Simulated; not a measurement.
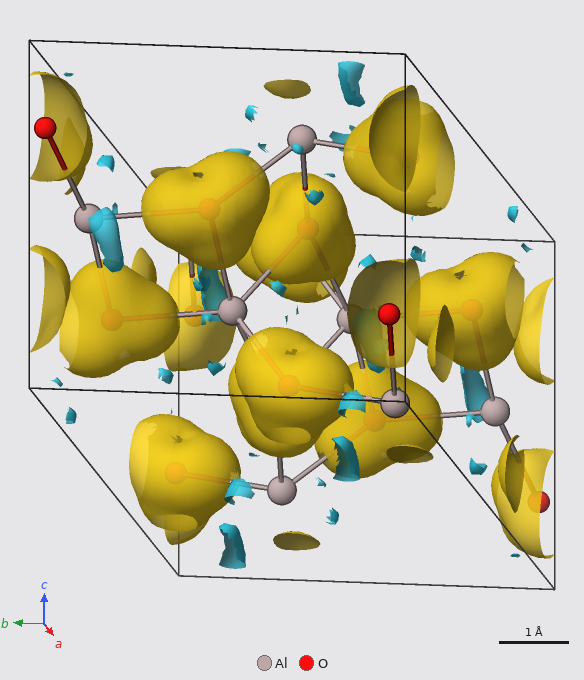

The picture shows: Al2O3. Bonding charge density, ρ(crystal) − Σ ρ(neutral atoms): yellow surfaces at +0.1 and cyan ones at −0.1 e/Å³, in the conventional cell seen at an oblique angle (the regions close to the nuclei are left out). Cores are masked to 0.8 Å (Al) and 0.6 Å (O).

Space group C2/c. This isn't the usual form at ambient conditions. The cell comes from a database of computed structures, not from a measurement.

All numbers below come from an electronic-structure code, DFT PBE, scalar-relativistic, plane waves, PAW.

In a PAW calculation such maps are meaningful between the atoms, not at the nuclei.

```cif
data_structure
_symmetry_space_group_name_H-M 'P 1'
_symmetry_Int_Tables_number 1
_cell_length_a 8.8670
_cell_length_b 5.7398
_cell_length_c 5.1464
_cell_angle_alpha 90.000
_cell_angle_beta 115.167
_cell_angle_gamma 90.000
_cell_volume 237.06
loop_
_atom_site_label
_atom_site_type_symbol
_atom_site_fract_x
_atom_site_fract_y
_atom_site_fract_z
_atom_site_occupancy
Al1 Al 0.16536 0.09261 0.08104 1
Al2 Al 0.66536 0.59261 0.08104 1
Al3 Al 0.33464 0.40739 0.91896 1
Al4 Al 0.83464 0.90739 0.91896 1
Al5 Al 0.16536 0.90739 0.58104 1
Al6 Al 0.66536 0.40739 0.58104 1
Al7 Al 0.33464 0.59261 0.41896 1
Al8 Al 0.83464 0.09261 0.41896 1
O1 O 0.28665 0.10603 0.85495 1
O2 O 0.78665 0.60603 0.85495 1
O3 O 0.00000 0.95736 0.75000 1
O4 O 0.50000 0.45736 0.75000 1
O5 O 0.21335 0.60603 0.64505 1
O6 O 0.71335 0.10603 0.64505 1
O7 O 0.21335 0.39397 0.14505 1
O8 O 0.71335 0.89397 0.14505 1
O9 O 0.00000 0.04264 0.25000 1
O10 O 0.50000 0.54264 0.25000 1
O11 O 0.28665 0.89397 0.35495 1
O12 O 0.78665 0.39397 0.35495 1
```

What does the deformation density say about the bonding?

Answer. Al–O (1.78 Å): Δρ is +0.18 e/Å³ at the midpoint (close to a masked core, so read it with care).
Al–Al (2.70 Å): Δρ is −0.02 e/Å³ at the midpoint.
Over the whole cell, outside the masked cores, the largest gain lies at the edge of the masked core of O, and the largest loss lies at the edge of the masked core of Al.
In all about 0.30 e an atom is rearranged against the free atoms.
Bader charges: Al +2.54 and O −1.69 e.

Metal or insulator at this level?

Answer. It is gapped, with a Kohn–Sham gap of 4.6 eV on the k-point mesh.

Run time: 93 s on 2 threads of Intel(R) Xeon(R) Platinum 8259CL CPU @ 2.50GHz (Skylake/Cascade Lake), on a shared host, peak memory 0.63 GiB.
